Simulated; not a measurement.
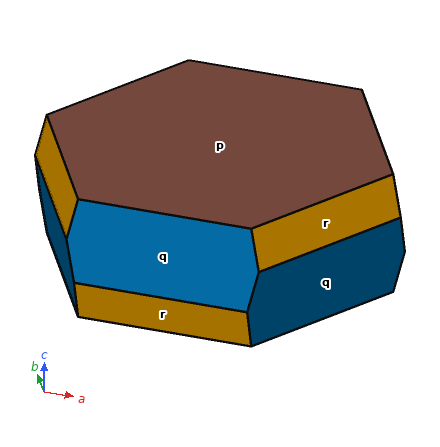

Crystal habit computed by the BFDH rule (growth rate of a face proportional to 1/d, systematic absences taken into account). This is a geometric estimate, not an energy calculation. Faces of one form share a colour. Cell of In2Se3: space group R-3m (No. 166), a = 4.017 Å, b = 4.017 Å, c = 26.072 Å, α = 90.00°, β = 90.00°, γ = 120.00°. Origin: a calculation's input that goes back to an entry of the Crystallography Open Database (an earlier step may have relaxed or displaced it). Forms under 0.4 % of the area are left out.

### Which form is which colour?

brown (p): {003} (d = 8.69 Å, 53 % of the area); blue (q): {101} (d = 3.45 Å, 31 % of the area); yellow (r): {012} (d = 3.36 Å, 15 % of the area).

Cost: the PBE+D3(BJ) single point behind this (5 atoms in its input) took 6.1 min on one thread of Intel Xeon Platinum 8488C (Sapphire Rapids). The host was shared with other jobs. The program was a development build.
